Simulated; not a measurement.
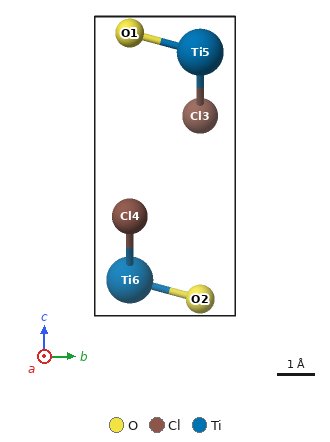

Fig. 1: The structure as given in the input (ball-and-stick view of the cell of the calculation, set on other vectors, along the a axis; atoms are numbered from 1 in the order of the input).

# Run report: TiClO, geometry relaxation (part 1 of 2)

System: TiClO (Pmmn, 6 atoms in the cell).
Method: DFT with r2SCAN, PAW plane waves, U = 2.94 eV, J = 0.76 eV on Ti d, spin-polarised.

The structure derives from an entry of the Crystallography Open Database. Figures and captions count atoms from 1; the log counts them from 0 in places.

## The program's output
```
Warning: output.stress: scf.convergence.dr2_threshold = 1e-7 eV (the SCF's general default) is looser than the 6e-10 eV advised for a printed stress (1e-10 eV for each atom of the cell: 6). What an SCF threshold leaves in a stress goes as its square root, and in the free energy as the threshold itself, and one threshold admits the most on a small cell: of the crystals measured, under no hybrid functional and no lock of the moments, on runs that ended without the residual-converged pass, on stresses that held no estimate of that error, the worst erred by over 100 MPa in a component at 1e-7 eV an atom and by under 5 at 1e-10. Every solve of this run answers to scf.convergence.dr2_threshold, and the tensor of one is reported: a single SCF on the reported geometry and on this run's grids (its basis.xc_grid and basis.ecutrho_ratio typed), with scf.convergence.dr2_threshold at 6e-10 eV or tighter, prints it and tightens no other solve. Else set scf.convergence.dr2_threshold to 6e-10 eV or tighter. The threshold is an SCF's pass mark: one that does not reach it within its budget of iterations ends unconverged, or closes short of it on a stop that the run arms, and scf.convergence.dr2_threshold's page says what that costs each kind of run
O: projections on atomic orbitals take those of the free atom [He] 2s2 2p4, of charge +0.00 (hamiltonian.pseudopotentials.projection_atoms); the dataset's partial waves leave at most 1.9e-8 of an orbital's norm unspanned inside its sphere
Cl: projections on atomic orbitals take those of the free atom [Ne] 3s2 3p5, of charge +0.00 (hamiltonian.pseudopotentials.projection_atoms); the dataset's partial waves leave at most 2.1e-7 of an orbital's norm unspanned inside its sphere
Ti: projections on atomic orbitals take those of the free atom [Ne] 3s2 3p6 3d2 4s2, of charge +0.00 (hamiltonian.pseudopotentials.projection_atoms); the dataset's partial waves leave at most 4.1e-7 of an orbital's norm unspanned inside its sphere
band count auto-derived: 33 (N_el = 50.0; filled up to band 25; 31 by the electrons, moments and atoms)
Engine: dft, x86_64-unknown-linux-gnu
Pseudopotentials: kind: paw
Pseudopotential: O, paw, valence charge 6, recommended cutoff 500 eV (meta_gga), O.paw
Pseudopotential: Cl, paw, valence charge 7, recommended cutoff 500 eV (meta_gga), Cl.paw
Pseudopotential: Ti, paw, valence charge 12, recommended cutoff 500 eV (meta_gga), Ti.paw
Functional definition: r2SCAN
  parameter k0 = 0.174
  parameter k1 = 0.065
  parameter a1 = 4.9479
  exchange = r2scan_x(k0 = k0, k1 = k1, a1 = a1)
  correlation = r2scan_c
Crystal: 6 atoms, lattice volume = 104.849 Å³
Basis set: ecut = 500 eV, 2657 PW (Γ), exchange–correlation on 120×100×240 points (64 copies of the dense FFT grid, shifted against one another)
Bands: 33, of which v1, the nominal top of the filled ones, is band 25 counted from 1 (24 counted from 0)
Symmetry: 8 space group operations
Space group: Pmmn (ITA 59), of the structure as read, at distance tolerance 4.7e-5 Å
k-points: 32 of 108
Non-local potential: O, projectors of the file, l = 0: 2, l = 1: 2, l = 2: 1
Non-local potential: Cl, projectors of the file, l = 0: 2, l = 1: 2, l = 2: 2
Non-local potential: Ti, projectors of the file, l = 0: 3, l = 1: 2, l = 2: 3, l = 3: 1
PAW form: soft (Blöchl's): semilocal exchange-correlation on the pseudo side does not see the compensation charge
PAW frozen core: O, regenerated for the run's functional (the file was generated under x = pbe(κ = 0.804, μ = 0.2195149727645171), c = pbe(β = 0.06672455060314922))
PAW frozen core: Cl, regenerated for the run's functional (the file was generated under x = pbe(κ = 0.804, μ = 0.2195149727645171), c = pbe(β = 0.06672455060314922))
PAW frozen core: Ti, regenerated for the run's functional (the file was generated under x = pbe(κ = 0.804, μ = 0.2195149727645171), c = pbe(β = 0.06672455060314922))
PAW one-centre angular grid: O, 302 points (default); XC on 160 Gauss nodes
PAW one-centre angular grid: Cl, 302 points (default); XC on 160 Gauss nodes
PAW one-centre angular grid: Ti, 590 points (default); XC on 160 Gauss nodes
Initial density: read from a saved state, or passed on in memory by an earlier SCF of this step, an earlier step, the calling program or the single point that the run made first
Initial wavefunctions: pseudopotential atomic-orbital guess
Functional: x = r2scan, c = r2scan; τ floored in thin density (d = 2e-4 eV/Å³)
iter 1 solved again at ethr=5.60e-6 eV; its pass at ethr=3.10e-3 eV (dr2=2.80e-3 eV) is discarded
SCF iter   1: F=-8321.082729 eV  HF=-8320.904110 eV  |F-HF|=1.79e-1  |Δ(HF+E_count)|=         —  Δρ=4.82e-3 (↑4.82e-3 ↓1.56e-3)  dr2=3.05e-3  dr2_τ=4.57e-3  dr2_m=6.79e-3  M=2.000 μB ∫|m|=2.105 μB  β_m=0.30  ethr=5.60e-6  ⟨swp⟩=2.2  Hψ=13067  notcnv=0
preconditioner: auto → Resta (q_TF=auto, 2.412 Å⁻¹)  ε∞=4.9  [insulator: Δε(μ)=1.817 eV  Ē_g=10.646 eV  σ=0.100 eV  W_gap=1.00  n_scr=22 (ndim 8)  ℏωp=21.1 eV  f_vac=0.110  D(μ)=0.00/eV (n_scr^D=0)  ε∞_Penn≈4.9]
spin=Collinear: Resta preconditioning applied to the charge; magnetization (m = ρ↑ − ρ↓) channel mixes plain (no charge-response kernel on spin).
SCF iter   2: F=-8321.093485 eV  HF=-8321.044896 eV  |F-HF|=4.86e-2  |Δ(HF+E_count)|=   1.41e-1  Δρ=3.48e-3 (↑3.48e-3 ↓1.12e-3)  dr2=1.56e-3  dr2_τ=4.41e-3  dr2_m=3.53e-3  M=2.000 μB ∫|m|=2.104 μB  β_m=0.65  ethr=5.60e-6  ⟨swp⟩=2.5  Hψ=4671  notcnv=0
SCF iter   3: F=-8321.097053 eV  HF=-8321.096737 eV  |F-HF|=3.17e-4  |Δ(HF+E_count)|=   5.18e-2  Δρ=3.18e-4 (↑3.18e-4 ↓2.66e-4)  dr2=2.52e-4  dr2_τ=2.55e-5  dr2_m=1.45e-5  M=2.000 μB ∫|m|=2.103 μB  β_m=0.59  ethr=3.12e-6  ⟨swp⟩=2.2  Hψ=4472  notcnv=0
SCF iter   4: F=-8321.097210 eV  HF=-8321.097157 eV  |F-HF|=5.32e-5  |Δ(HF+E_count)|=   4.20e-4  Δρ=1.16e-4 (↑1.16e-4 ↓6.99e-5)  dr2=2.34e-5  dr2_τ=1.61e-6  dr2_m=4.69e-6  M=2.000 μB ∫|m|=2.103 μB  β_m=0.59  ethr=5.04e-7  ⟨swp⟩=2.0  Hψ=3440  notcnv=0
SCF iter   5: F=-8321.097224 eV  HF=-8321.097213 eV  |F-HF|=1.05e-5  |Δ(HF+E_count)|=   5.68e-5  Δρ=6.95e-5 (↑6.95e-5 ↓4.34e-5)  dr2=8.03e-6  dr2_τ=2.67e-7  dr2_m=1.83e-6  M=2.000 μB ∫|m|=2.103 μB  β_m=0.79  ethr=4.68e-8  ⟨swp⟩=2.0  Hψ=3064  notcnv=0
SCF iter   6: F=-8321.097229 eV  HF=-8321.097229 eV  |F-HF|=3.23e-7  |Δ(HF+E_count)|=   1.57e-5  Δρ=9.79e-6 (↑9.79e-6 ↓8.93e-6)  dr2=1.91e-7  dr2_τ=5.81e-9  dr2_m=4.04e-8  M=2.000 μB ∫|m|=2.103 μB  β_m=0.87  ethr=1.61e-8  ⟨swp⟩=2.5  Hψ=3832  notcnv=0
iter 7 did not close the SCF: its close was put off for a magnetic moment that had not settled (scf_convergence_deferred on its scf_iter line)
SCF iter   7: F=-8321.097229 eV  HF=-8321.097229 eV  |F-HF|=6.95e-8  |Δ(HF+E_count)|=   3.21e-7  Δρ=4.92e-6 (↑4.92e-6 ↓3.16e-6)  dr2=7.18e-8  dr2_τ=1.51e-9  dr2_m=9.67e-9  M=2.000 μB ∫|m|=2.103 μB  β_m=0.91  ethr=2.00e-10  ⟨swp⟩=9.9  Hψ=14067  notcnv=0
SCF iter   8: F=-8321.097229 eV  HF=-8321.097229 eV  |F-HF|=5.61e-9  |Δ(HF+E_count)|=   1.01e-7  Δρ=1.15e-6 (↑1.15e-6 ↓9.43e-7)  dr2=7.32e-9  dr2_τ=1.15e-10  dr2_m=3.11e-10  M=2.000 μB ∫|m|=2.103 μB  ethr=1.44e-10  ⟨swp⟩=6.1  Hψ=11952  notcnv=0
SCF 1 converged in 8 iterations: F = -8321.097229 eV  dr2 = 7.32e-9
  greatest PAW one-centre occupation: 1.002 electrons in one spin orbital (limit 2), on the Ti atom at site 5 (counted from 0), in its partial waves of l = 1
relax step   1: F+E_penalty+E_count = -8321.09722945 eV  Δ(F+E_penalty+E_count) = +0.000e0 eV  max|allowed force component| = 2.370e-1 eV/Å  Δτ_max = 0.0000 Å  (8 SCF iters, accepted)
Initial density: handed on by an earlier stage of this run
Initial wavefunctions: those handed on with the density
iter 1 solved again at ethr=3.10e-6 eV; its pass at ethr=3.10e-3 eV (dr2=1.55e-3 eV) is discarded
SCF iter   1: F=-8321.099525 eV  HF=-8321.086296 eV  |F-HF|=1.32e-2  |Δ(HF+E_count)|=         —  Δρ=2.26e-3 (↑2.26e-3 ↓8.70e-4)  dr2=1.49e-3  dr2_τ=6.51e-3  dr2_m=1.48e-3  M=2.000 μB ∫|m|=2.102 μB  β_m=0.30  ethr=3.10e-6  ⟨swp⟩=2.1  Hψ=6888  notcnv=0  defer=36
preconditioner: auto → Resta (q_TF=auto, 2.412 Å⁻¹)  ε∞=4.9  [insulator: Δε(μ)=1.790 eV  Ē_g=10.677 eV  σ=0.100 eV  W_gap=1.00  n_scr=22 (ndim 8)  ℏωp=21.1 eV  f_vac=0.114  D(μ)=0.00/eV (n_scr^D=0)  ε∞_Penn≈4.9]
spin=Collinear: Resta preconditioning applied to the charge; magnetization (m = ρ↑ − ρ↓) channel mixes plain (no charge-response kernel on spin).
SCF iter   2: F=-8321.100268 eV  HF=-8321.098265 eV  |F-HF|=2.00e-3  |Δ(HF+E_count)|=   1.20e-2  Δρ=1.67e-3 (↑1.67e-3 ↓5.97e-4)  dr2=7.30e-4  dr2_τ=7.51e-5  dr2_m=8.26e-4  M=2.000 μB ∫|m|=2.101 μB  β_m=0.65  ethr=2.97e-6  ⟨swp⟩=2.0  Hψ=3676  notcnv=0  defer=36
SCF iter   3: F=-8321.100585 eV  HF=-8321.100558 eV  |F-HF|=2.65e-5  |Δ(HF+E_count)|=   2.29e-3  Δρ=1.96e-4 (↑1.96e-4 ↓1.23e-4)  dr2=5.46e-5  dr2_τ=3.46e-6  dr2_m=8.25e-6  M=2.000 μB ∫|m|=2.101 μB  β_m=0.61  ethr=1.46e-6  ⟨swp⟩=2.0  Hψ=3657  notcnv=0  defer=36
SCF iter   4: F=-8321.100610 eV  HF=-8321.100602 eV  |F-HF|=8.96e-6  |Δ(HF+E_count)|=   4.33e-5  Δρ=9.40e-5 (↑9.40e-5 ↓5.72e-5)  dr2=1.16e-5  dr2_τ=5.86e-7  dr2_m=1.76e-6  M=2.000 μB ∫|m|=2.100 μB  β_m=0.81  ethr=1.09e-7  ⟨swp⟩=2.1  Hψ=3213  notcnv=0  defer=36
iter 5 did not close the SCF: its close was put off for a magnetic moment that had not settled (scf_convergence_deferred on its scf_iter line)
SCF iter   5: F=-8321.100615 eV  HF=-8321.100614 eV  |F-HF|=5.63e-7  |Δ(HF+E_count)|=   1.27e-5  Δρ=3.40e-5 (↑3.40e-5 ↓1.77e-5)  dr2=1.56e-6  dr2_τ=6.60e-8  dr2_m=2.62e-7  M=2.000 μB ∫|m|=2.100 μB  β_m=0.90  ethr=7.02e-9  ⟨swp⟩=13.2  Hψ=16539  notcnv=0
SCF iter   6: F=-8321.100615 eV  HF=-8321.100616 eV  |F-HF|=2.16e-7  |Δ(HF+E_count)|=   1.33e-6  Δρ=1.28e-5 (↑1.28e-5 ↓8.40e-6)  dr2=3.37e-7  dr2_τ=1.11e-8  dr2_m=1.46e-8  M=2.000 μB ∫|m|=2.101 μB  ethr=3.12e-9  ⟨swp⟩=7.6  Hψ=14040  notcnv=0
SCF 2 converged in 6 iterations: F = -8321.100615 eV  dr2 = 3.37e-7
relax step   2: F+E_penalty+E_count = -8321.10061531 eV  Δ(F+E_penalty+E_count) = -3.386e-3 eV  max|allowed force component| = 3.510e-2 eV/Å  Δτ_max = 0.0137 Å  (6 SCF iters, dr2 threshold 3.51e-6 eV, accepted)
SCF iter   1: F=-8321.100739 eV  HF=-8321.100525 eV  |F-HF|=2.15e-4  |Δ(HF+E_count)|=         —  Δρ=2.88e-4 (↑2.88e-4 ↓1.25e-4)  dr2=4.38e-5  dr2_τ=1.85e-4  dr2_m=2.34e-5  M=2.000 μB ∫|m|=2.100 μB  β_m=0.30  ethr=6.61e-7  ⟨swp⟩=2.0  Hψ=4581  notcnv=0
preconditioner: auto → Resta (q_TF=auto, 2.412 Å⁻¹)  ε∞=4.9  [insulator: Δε(μ)=1.779 eV  Ē_g=10.681 eV  σ=0.100 eV  W_gap=1.00  n_scr=22 (ndim 8)  ℏωp=21.1 eV  f_vac=0.114  D(μ)=0.00/eV (n_scr^D=0)  ε∞_Penn≈4.9]
spin=Collinear: Resta preconditioning applied to the charge; magnetization (m = ρ↑ − ρ↓) channel mixes plain (no charge-response kernel on spin).
SCF iter   2: F=-8321.100754 eV  HF=-8321.100728 eV  |F-HF|=2.60e-5  |Δ(HF+E_count)|=   2.03e-4  Δρ=2.12e-4 (↑2.12e-4 ↓8.71e-5)  dr2=2.31e-5  dr2_τ=1.14e-6  dr2_m=1.30e-5  M=2.000 μB ∫|m|=2.100 μB  β_m=0.65  ethr=8.76e-8  ⟨swp⟩=2.0  Hψ=4156  notcnv=0
SCF iter   3: F=-8321.100762 eV  HF=-8321.100761 eV  |F-HF|=1.18e-6  |Δ(HF+E_count)|=   3.27e-5  Δρ=3.84e-5 (↑3.84e-5 ↓2.53e-5)  dr2=1.83e-6  dr2_τ=1.54e-7  dr2_m=2.44e-7  M=2.000 μB ∫|m|=2.100 μB  β_m=0.61  ethr=4.63e-8  ⟨swp⟩=2.0  Hψ=3628  notcnv=0
SCF iter   4: F=-8321.100763 eV  HF=-8321.100762 eV  |F-HF|=4.01e-7  |Δ(HF+E_count)|=   1.46e-6  Δρ=2.01e-5 (↑2.01e-5 ↓1.35e-5)  dr2=4.63e-7  dr2_τ=1.86e-8  dr2_m=6.35e-8  M=2.000 μB ∫|m|=2.100 μB  β_m=0.81  ethr=3.66e-9  ⟨swp⟩=2.4  Hψ=3570  notcnv=0
SCF iter   5: F=-8321.100763 eV  HF=-8321.100763 eV  |F-HF|=5.92e-8  |Δ(HF+E_count)|=   5.75e-7  Δρ=6.94e-6 (↑6.94e-6 ↓6.12e-6)  dr2=1.16e-7  dr2_τ=4.71e-9  dr2_m=2.84e-9  M=2.000 μB ∫|m|=2.100 μB  β_m=0.73  ethr=9.26e-10  ⟨swp⟩=2.2  Hψ=3697  notcnv=0
SCF iter   6: F=-8321.100763 eV  HF=-8321.100763 eV  |F-HF|=1.08e-9  |Δ(HF+E_count)|=   2.17e-9  Δρ=3.20e-6 (↑3.20e-6 ↓2.08e-6)  dr2=1.33e-8  dr2_τ=6.06e-10  dr2_m=1.69e-9  M=2.000 μB ∫|m|=2.100 μB  ethr=2.00e-10  ⟨swp⟩=10.0  Hψ=12112  notcnv=0
SCF 3 converged in 6 iterations: F = -8321.100763 eV  dr2 = 1.33e-8
relax step   3: F+E_penalty+E_count = -8321.10076279 eV  Δ(F+E_penalty+E_count) = -1.475e-4 eV  max|allowed force component| = 1.439e-2 eV/Å  Δτ_max = 0.0021 Å  (6 SCF iters, accepted)
SCF iter   1: F=-8321.100781 eV  HF=-8321.100774 eV  |F-HF|=6.97e-6  |Δ(HF+E_count)|=         —  Δρ=6.30e-5 (↑6.30e-5 ↓4.71e-5)  dr2=8.05e-6  dr2_τ=5.52e-5  dr2_m=6.40e-7  M=2.000 μB ∫|m|=2.100 μB  β_m=0.30  ethr=3.12e-7  ⟨swp⟩=2.0  Hψ=4468  notcnv=0
preconditioner: auto → Resta (q_TF=auto, 2.412 Å⁻¹)  ε∞=4.9  [insulator: Δε(μ)=1.774 eV  Ē_g=10.681 eV  σ=0.100 eV  W_gap=1.00  n_scr=22 (ndim 8)  ℏωp=21.1 eV  f_vac=0.114  D(μ)=0.00/eV (n_scr^D=0)  ε∞_Penn≈4.9]
spin=Collinear: Resta preconditioning applied to the charge; magnetization (m = ρ↑ − ρ↓) channel mixes plain (no charge-response kernel on spin).
SCF iter   2: F=-8321.100786 eV  HF=-8321.100787 eV  |F-HF|=7.02e-7  |Δ(HF+E_count)|=   1.24e-5  Δρ=4.55e-5 (↑4.55e-5 ↓3.43e-5)  dr2=4.85e-6  dr2_τ=6.97e-8  dr2_m=3.73e-7  M=2.000 μB ∫|m|=2.100 μB  β_m=0.65  ethr=1.61e-8  ⟨swp⟩=2.0  Hψ=3708  notcnv=0
SCF iter   3: F=-8321.100787 eV  HF=-8321.100787 eV  |F-HF|=2.53e-7  |Δ(HF+E_count)|=   9.70e-8  Δρ=1.88e-5 (↑1.88e-5 ↓1.54e-5)  dr2=6.20e-7  dr2_τ=5.02e-8  dr2_m=3.39e-8  M=2.000 μB ∫|m|=2.100 μB  β_m=0.60  ethr=9.70e-9  ⟨swp⟩=2.2  Hψ=3321  notcnv=0
SCF iter   4: F=-8321.100787 eV  HF=-8321.100787 eV  |F-HF|=6.59e-8  |Δ(HF+E_count)|=   4.39e-7  Δρ=1.06e-5 (↑1.06e-5 ↓9.13e-6)  dr2=1.86e-7  dr2_τ=5.08e-9  dr2_m=1.21e-8  M=2.000 μB ∫|m|=2.100 μB  β_m=0.80  ethr=1.24e-9  ⟨swp⟩=2.2  Hψ=3335  notcnv=0
SCF iter   5: F=-8321.100787 eV  HF=-8321.100787 eV  |F-HF|=3.80e-8  |Δ(HF+E_count)|=   1.20e-7  Δρ=5.29e-6 (↑5.29e-6 ↓4.32e-6)  dr2=6.96e-8  dr2_τ=2.48e-9  dr2_m=3.04e-9  M=2.000 μB ∫|m|=2.100 μB  ethr=2.00e-10  ⟨swp⟩=9.7  Hψ=12008  notcnv=0
SCF 4 converged in 5 iterations: F = -8321.100787 eV  dr2 = 6.96e-8
relax step   4: F+E_penalty+E_count = -8321.10078734 eV  Δ(F+E_penalty+E_count) = -2.456e-5 eV  max|allowed force component| = 2.397e-3 eV/Å  Δτ_max = 0.0016 Å  (5 SCF iters, accepted)
iter 1 solved again at ethr=1.39e-10 eV; its pass at ethr=3.10e-3 eV (dr2=6.95e-8 eV) is discarded
SCF iter   1: F=-8321.100787 eV  HF=-8321.100787 eV  |F-HF|=3.80e-8  |Δ(HF+E_count)|=         —  Δρ=5.29e-6 (↑5.29e-6 ↓4.32e-6)  dr2=6.96e-8  dr2_τ=2.48e-9  dr2_m=3.04e-9  M=2.000 μB ∫|m|=2.100 μB  β_m=0.30  ethr=1.39e-10  ⟨swp⟩=1.0  Hψ=8558  notcnv=0
preconditioner: auto → Resta (q_TF=auto, 2.412 Å⁻¹)  ε∞=4.9  [insulator: Δε(μ)=1.772 eV  Ē_g=10.681 eV  σ=0.100 eV  W_gap=1.00  n_scr=22 (ndim 8)  ℏωp=21.1 eV  f_vac=0.114  D(μ)=0.00/eV (n_scr^D=0)  ε∞_Penn≈4.9]
spin=Collinear: Resta preconditioning applied to the charge; magnetization (m = ρ↑ − ρ↓) channel mixes plain (no charge-response kernel on spin).
SCF iter   2: F=-8321.100787 eV  HF=-8321.100787 eV  |F-HF|=4.98e-9  |Δ(HF+E_count)|=   5.64e-9  Δρ=3.00e-6 (↑3.00e-6 ↓1.77e-6)  dr2=1.24e-8  dr2_τ=3.81e-10  dr2_m=2.14e-9  M=2.000 μB ∫|m|=2.100 μB  ethr=1.39e-10  ⟨swp⟩=7.7  Hψ=10626  notcnv=0
SCF 5 converged in 2 iterations: F = -8321.100787 eV  dr2 = 1.24e-8
```

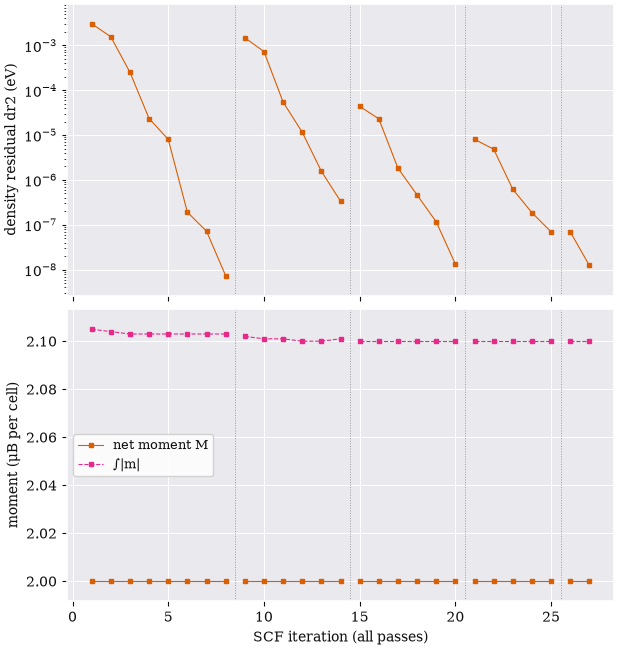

Fig. 2: Convergence of the self-consistent field: density residual dr2 and magnetic moment against the SCF iteration. Dotted lines part the SCF passes that the log prints in full. The net moment stays at 2.0 μB per cell.

Time and hardware: the run behind this (6 atoms in its input) took 52 s of wall time on 2 threads of AMD EPYC 9R45 (Zen 5), with a peak memory of 0.99 GiB. Command: `dft run input.yaml --threads 2 --pin off --max-ram 4096MiB --backend cpu --events-out ev --progress --plain --runs-dir out`. The host was shared, so the time is rough. The program was a development build.
